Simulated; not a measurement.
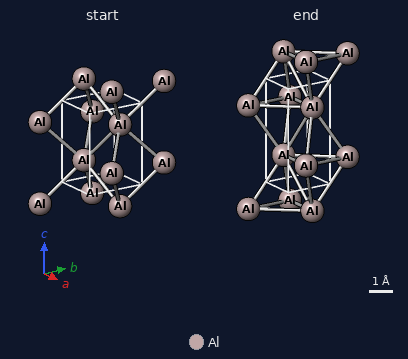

The structure of a crystal of Al (set up in Cmcm) before (left) and after (right) a relaxation, at one scale.

Style: ball-and-stick. Shown: the cell of the calculation, reduced to other axes, slightly off an axis. Lengths and directions refer to the drawn axes.

Case: 4 of 4 Li taken out, relaxed.

Theory: DFT r2SCAN, scalar-relativistic, plane waves, PAW. Set-up: plane-wave cutoff 500 eV; k-point mesh 12 × 12 × 10; occupations gaussian; smearing width 0.1 eV; no spin polarisation; cell and atoms relaxed; force threshold 0.025 eV/Å; at most 70 steps.

### Summarise the run.

No atom moves by more than 0.005 Å relative to the cell. The volume changes by −18.4 %, with a 3.523 → 2.836 Å (−19.5 %), b 3.548 → 2.837 Å (−20.0 %), c 3.617 → 4.593 Å (+27.0 %), γ 119.8° → 120.0°. Near-neighbour distances that change, for instance: Al–Al 3.548 → 2.837 Å, Al–Al 3.523 → 2.836 Å, Al–Al 2.731 → 2.821 Å. Bond angles that change, for instance: Al–Al–Al 82.9° → 109.0°, Al–Al–Al 81.1° → 60.4°, Al–Al–Al 80.4° → 60.4°. The space group (tolerance 0.01 Å) goes from Cmcm (No. 63) to P6_3/mmc (No. 194). Over 9 accepted moves (12 points after the start) the energy falls by 381 meV per atom. Largest force component: 0.018 eV/Å at the start, 0.00029 eV/Å at the end. Pressure: −1.17 GPa at the start and 0.00 GPa at the end. The line search rejected the trial step at point 8 of the run, counted from 0. At 2 points the geometry stayed and the basis and grid were re-selected for the new cell (energy shift of 1.6 meV per atom at most each time).

The r2SCAN cell relaxation behind this (2 atoms in its input) took 53 s of wall time on 2 threads of Arm Neoverse V2, with a peak memory of 0.49 GiB. The command was `dft run input.yaml --threads 2 --pin off --max-ram 5120MiB --backend cpu --events-out ev --progress --plain --runs-dir out`. The host was shared, so the time is rough. The program was a development build.
